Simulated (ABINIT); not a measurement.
**Single-point calculation, with input and output: NiSi (part 1 of 2)**

The run: single-point calculation of NiSi (P2₁3, 8 atoms in the cell). Method and program: Kohn-Sham DFT of a periodic cell, PBE, JTH PAW PBE v2.0, spin-polarised (ABINIT 10.8.3).

The structure derives from a Materials Project entry.

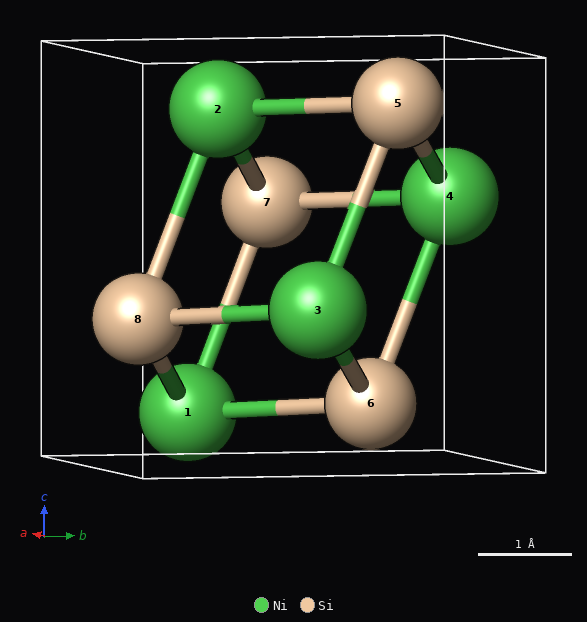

Figure 1. The input geometry (ball-and-stick view of the cell of the calculation, seen at an oblique angle; atoms are numbered from 1 in the order of the input). An atom can appear more than once, as a periodic image. Near neighbours in the periodic cell (some may lie outside the picture): Ni has 7 Si at 2.36 to 2.44 Å; Si has 7 Ni at 2.36 to 2.44 Å.

## Key numbers

```csv
quantity,value
outcome,converged
space group (tolerance 0.01 Å),P2₁3 (198)
electrons treated,88
free energy,−19035.2881 eV
Fermi energy,12.466 eV
gap on the k-point mesh,none (metallic)
net moment of the cell,0.00 μB
pressure,2.08 GPa
largest force (length of the vector),0.026 eV/Å
hardware,"4 threads of Arm Neoverse V1, 24 GiB of memory available, shared host"
wall time,9 min (CPU time 36 min)
peak memory,1.4 GiB
```

## Input
```
pp_dirpath "./"
pseudos "Ni.GGA_PBE-JTH.xml, Si.GGA_PBE-JTH.xml"

acell 4.503694 4.503694 4.503694 Angstrom
rprim
     1.0000000000     0.0000000000     0.0000000000
     0.0000000000     1.0000000000     0.0000000000
     0.0000000000     0.0000000000     1.0000000000
ntypat 2
znucl 28 14
natom 8
typat 1 1 1 1 2 2 2 2
xcart
     0.6733202678     0.6733202678     0.6733202678
     2.9251672678     1.5785267322     3.8303737322
     3.8303737322     2.9251672678     1.5785267322
     1.5785267322     3.8303737322     2.9251672678
     3.8138631900     3.8138631900     3.8138631900
     1.5620161900     2.9416778100     0.6898308100
     0.6898308100     1.5620161900     2.9416778100
     2.9416778100     0.6898308100     1.5620161900 Angstrom

ecut 41.0
pawecutdg 63.0
pawxcdev 0

kptopt 1
ngkpt 6 6 6
nshiftk 1
shiftk 0.0 0.0 0.0

ixc 11

nband 54
occopt 3
tsmear 0.00183747

nsppol 2
spinat
     0.0000000000     0.0000000000     2.5000000000
     0.0000000000     0.0000000000     2.5000000000
     0.0000000000     0.0000000000     2.5000000000
     0.0000000000     0.0000000000     2.5000000000
     0.0000000000     0.0000000000     0.0000000000
     0.0000000000     0.0000000000     0.0000000000
     0.0000000000     0.0000000000     0.0000000000
     0.0000000000     0.0000000000     0.0000000000

nstep 100
tolvrs 1.0e-9

iomode 3
prtwf 0
prteig 0
prtebands 0
prtden 1
prtvha 1
prtvclmb 1
prtpot 1
```

Run as:
```bash
mpirun --bind-to none -np 4 abinit run.abi > log 2>&1
```

## Log
```
.Version 10.8.3 of ABINIT
 Symmetries : space group P2_1 3 (#198); Bravais cP (primitive cubic)
================================================================================
 Values of the parameters that define the memory need of the present run
     intxc =       0    ionmov =       0      iscf =      17    lmnmax =      18
     lnmax =       6     mgfft =      50  mpssoang =       3    mqgrid =    3041
     natom =       8  nloc_mem =       2    nspden =       2   nspinor =       1
    nsppol =       2      nsym =      12    n1xccc =       1    ntypat =       2
    occopt =       3   xclevel =       2
       mpw =        7761          nfft =      125000          nkpt =          24
Pmy_natom=         2
 PAW method is used; the additional fine FFT grid is defined by:
   mgfftf=        64    nfftf =    262144
================================================================================
================================================================================

--------------------------------------------------------------------------------
------------- Echo of variables that govern the present computation ------------
--------------------------------------------------------------------------------
 -outvars: echo values of preprocessed input variables --------
            acell      8.5107482149E+00  8.5107482149E+00  8.5107482149E+00 Bohr
              amu      5.86900000E+01  2.80855000E+01
             ecut      4.10000000E+01 Hartree
              ixc          11
         kptrlatt        6    0    0      0    6    0      0    0    6
          kptrlen      5.10644893E+01
            natom           8
            nband          54
            ngfft          50      50      50
          ngfftdg          64      64      64
             nkpt          24
           nspden           2
           nsppol           2
            nstep         100
             nsym          12
           ntypat           2
           occopt           3
        pawecutdg      6.30000000E+01 Hartree
         pawxcdev           0
        prtebands           0
           prteig           0
           prtpot           1
         prtvclmb           1
           prtvha           1
            prtwf           0
          spgroup         198
           spinat      0.0000000000E+00  0.0000000000E+00  2.5000000000E+00
                       0.0000000000E+00  0.0000000000E+00  2.5000000000E+00
                       0.0000000000E+00  0.0000000000E+00  2.5000000000E+00
                       0.0000000000E+00  0.0000000000E+00  2.5000000000E+00
                       0.0000000000E+00  0.0000000000E+00  0.0000000000E+00
                       0.0000000000E+00  0.0000000000E+00  0.0000000000E+00
                       0.0000000000E+00  0.0000000000E+00  0.0000000000E+00
                       0.0000000000E+00  0.0000000000E+00  0.0000000000E+00
           tolvrs      1.00000000E-09
           tsmear      1.83747000E-03 Hartree
            typat      1  1  1  1  2  2  2  2
           useylm           1
           xangst      6.7332026780E-01  6.7332026780E-01  6.7332026780E-01
                       2.9251672678E+00  1.5785267322E+00  3.8303737322E+00
                       3.8303737322E+00  2.9251672678E+00  1.5785267322E+00
                       1.5785267322E+00  3.8303737322E+00  2.9251672678E+00
                       3.8138631900E+00  3.8138631900E+00  3.8138631900E+00
                       1.5620161900E+00  2.9416778100E+00  6.8983081000E-01
                       6.8983081000E-01  1.5620161900E+00  2.9416778100E+00
                       2.9416778100E+00  6.8983081000E-01  1.5620161900E+00
            xcart      1.2723909012E+00  1.2723909012E+00  1.2723909012E+00
                       5.5277650086E+00  2.9829832063E+00  7.2383573137E+00
                       7.2383573137E+00  5.5277650086E+00  2.9829832063E+00
                       2.9829832063E+00  7.2383573137E+00  5.5277650086E+00
                       7.2071569108E+00  7.2071569108E+00  7.2071569108E+00
                       2.9517828033E+00  5.5589654116E+00  1.3035913041E+00
                       1.3035913041E+00  2.9517828033E+00  5.5589654116E+00
                       5.5589654116E+00  1.3035913041E+00  2.9517828033E+00
             xred      1.4950400001E-01  1.4950400001E-01  1.4950400001E-01
                       6.4950400001E-01  3.5049599999E-01  8.5049599999E-01
                       8.5049599999E-01  6.4950400001E-01  3.5049599999E-01
                       3.5049599999E-01  8.5049599999E-01  6.4950400001E-01
                       8.4683000000E-01  8.4683000000E-01  8.4683000000E-01
                       3.4683000000E-01  6.5317000000E-01  1.5317000000E-01
                       1.5317000000E-01  3.4683000000E-01  6.5317000000E-01
                       6.5317000000E-01  1.5317000000E-01  3.4683000000E-01
            znucl       28.00000   14.00000

================================================================================

 chkinp: Checking input parameters for consistency.

================================================================================
== DATASET  1 ==================================================================

--- !DatasetInfo
iteration_state: {dtset: 1, }
dimensions: {natom: 8, nkpt: 24, mband: 54, nsppol: 2, nspinor: 1, nspden: 2, mpw: 7761, }
cutoff_energies: {ecut:  41.0, pawecutdg:  63.0, }
electrons: {nelect:   8.80000000E+01, charge:   0.00000000E+00, occopt:   3.00000000E+00, tsmear:   1.83747000E-03, }
meta: {optdriver: 0, ionmov: 0, optcell: 0, iscf: 17, paral_kgb: 0, }
...

 Exchange-correlation functional for the present dataset will be:
  GGA: Perdew-Burke-Ernzerhof functional - ixc=11
  J.P.Perdew, K.Burke, M.Ernzerhof, PRL 77, 3865 (1996)

 Real(R)+Recip(G) space primitive vectors, cartesian coordinates (Bohr,Bohr^-1):
 R(1)=  8.5107482  0.0000000  0.0000000  G(1)=  0.1174985  0.0000000  0.0000000
 R(2)=  0.0000000  8.5107482  0.0000000  G(2)=  0.0000000  0.1174985  0.0000000
 R(3)=  0.0000000  0.0000000  8.5107482  G(3)=  0.0000000  0.0000000  0.1174985
 Unit cell volume ucvol=  6.1645762E+02 bohr^3
 Angles (23,13,12)=  9.00000000E+01  9.00000000E+01  9.00000000E+01 degrees

 Coarse grid specifications (used for wave-functions):

 getcut: wavevector=  0.0000  0.0000  0.0000  ngfft=  50  50  50
         ecut(hartree)=     41.000   => boxcut(ratio)=   2.03819

 Fine grid specifications (used for densities):

 getcut: wavevector=  0.0000  0.0000  0.0000  ngfft=  64  64  64
         ecut(hartree)=     63.000   => boxcut(ratio)=   2.10464

--- Pseudopotential description ------------------------------------------------
- pspini: atom type   1  psp file is ./Ni.GGA_PBE-JTH.xml
 Pseudopotential format is: paw10
 basis_size (lnmax)=  6 (lmn_size= 18), orbitals=   0   0   1   1   2   2
 Spheres core radius: rc_sph= 1.81432190
 Shapefunction is SIN type: shapef(r)=[sin(pi*r/rshp)/(pi*r/rshp)]**2
 Radius for shape functions =  1.60094920
 Compensation charge density is not taken into account in XC energy/potential

- pspini: atom type   2  psp file is ./Si.GGA_PBE-JTH.xml
 Pseudopotential format is: paw10
 basis_size (lnmax)=  4 (lmn_size=  8), orbitals=   0   0   1   1
 Spheres core radius: rc_sph= 1.90944987
 Shapefunction is BESSEL type: shapef(r,l)=aa(1,l)*jl(q(1,l)*r)+aa(2,l)*jl(q(2,l)*r)
 Radius for shape functions =  1.60149249
 Compensation charge density is not taken into account in XC energy/potential

   9.40703429E+03                                ecore*ucvol(ha*bohr**3)
--------------------------------------------------------------------------------

================================================================================

--- !BeginCycle
iteration_state: {dtset: 1, }
solver: {iscf: 17, nstep: 100, nline: 4, wfoptalg: 10, }
tolerances: {tolvrs: 1.00E-09, }
...

     iter   Etot(hartree)      deltaE(h)  residm     nres2   difmagsph maxmagsph
 ETOT  1  -699.14913429410    -6.991E+02 5.142E+00 2.038E+03 8.680E-01 8.680E-01
 ETOT  2  -709.68761714888    -1.054E+01 1.273E+00 5.801E+03 8.399E-01 2.801E-02
 ETOT  3  -700.86433633934     8.823E+00 2.903E-01 1.192E+03 4.647E-02 7.449E-02
 ETOT  4  -699.60153907268     1.263E+00 1.262E-01 2.707E+02 2.908E-01 3.653E-01
 ETOT  5  -699.51017630716     9.136E-02 1.337E-01 7.642E+00 2.455E-01 1.198E-01
 ETOT  6  -699.58944130840    -7.927E-02 3.163E-02 1.006E+02 1.053E-01 2.231E-02
 ETOT  7  -699.52859302013     6.085E-02 2.298E-02 5.007E+00 4.855E-02 3.407E-02
 ETOT  8  -699.53923698429    -1.064E-02 1.065E-02 9.301E+00 3.231E-02 6.986E-03
 ETOT  9  -699.53668100219     2.556E-03 1.773E-03 4.164E+00 1.033E-02 8.567E-03
 ETOT 10  -699.53347970670     3.201E-03 4.098E-03 1.910E-01 3.396E-03 8.812E-03
 ETOT 11  -699.53372058750    -2.409E-04 4.461E-03 4.094E-02 8.225E-03 1.226E-03
 ETOT 12  -699.53386996339    -1.494E-04 1.076E-03 2.204E-03 4.577E-04 7.678E-04
 ETOT 13  -699.53391493800    -4.497E-05 1.084E-03 5.845E-03 5.253E-04 2.508E-04
 ETOT 14  -699.53392463858    -9.701E-06 2.409E-04 9.002E-05 1.330E-04 1.405E-04
 ETOT 15  -699.53393057917    -5.941E-06 1.941E-04 3.499E-05 1.131E-04 7.956E-05
 ETOT 16  -699.53393269414    -2.115E-06 8.740E-05 3.457E-05 7.167E-05 3.614E-05
 ETOT 17  -699.53393362565    -9.315E-07 3.423E-05 2.605E-06 2.242E-05 2.139E-05
 ETOT 18  -699.53393409001    -4.644E-07 3.283E-05 1.043E-05 1.669E-05 1.589E-05
 ETOT 19  -699.53393433777    -2.478E-07 1.096E-05 1.008E-06 1.161E-05 8.307E-06
 ETOT 20  -699.53393447842    -1.407E-07 1.228E-05 8.592E-07 5.673E-06 5.378E-06
 ETOT 21  -699.53393456141    -8.299E-08 5.839E-06 1.947E-07 3.937E-06 4.042E-06
 ETOT 22  -699.53393461080    -4.938E-08 4.568E-06 2.355E-07 2.867E-06 1.895E-06
 ETOT 23  -699.53393464071    -2.991E-08 3.182E-06 8.790E-08 1.880E-06 1.190E-06
 ETOT 24  -699.53393465900    -1.829E-08 1.805E-06 4.496E-08 9.108E-07 4.325E-07
 ETOT 25  -699.53393467022    -1.122E-08 1.746E-06 3.981E-08 4.127E-07 6.921E-07
 ETOT 26  -699.53393467714    -6.918E-09 8.122E-07 4.739E-09 8.475E-07 1.554E-07
 ETOT 27  -699.53393468142    -4.281E-09 9.611E-07 2.730E-08 1.160E-07 3.937E-08
 ETOT 28  -699.53393468406    -2.644E-09 3.664E-07 9.554E-10 1.125E-07 8.809E-08

 At SCF step   28       nres2   =  9.55E-10 < tolvrs=  1.00E-09 =>converged.

 Cartesian components of stress tensor (hartree/bohr^3)
  sigma(1 1)= -7.05720876E-05  sigma(3 2)=  0.00000000E+00
  sigma(2 2)= -7.05720876E-05  sigma(3 1)=  0.00000000E+00
  sigma(3 3)= -7.05720876E-05  sigma(2 1)=  0.00000000E+00
```
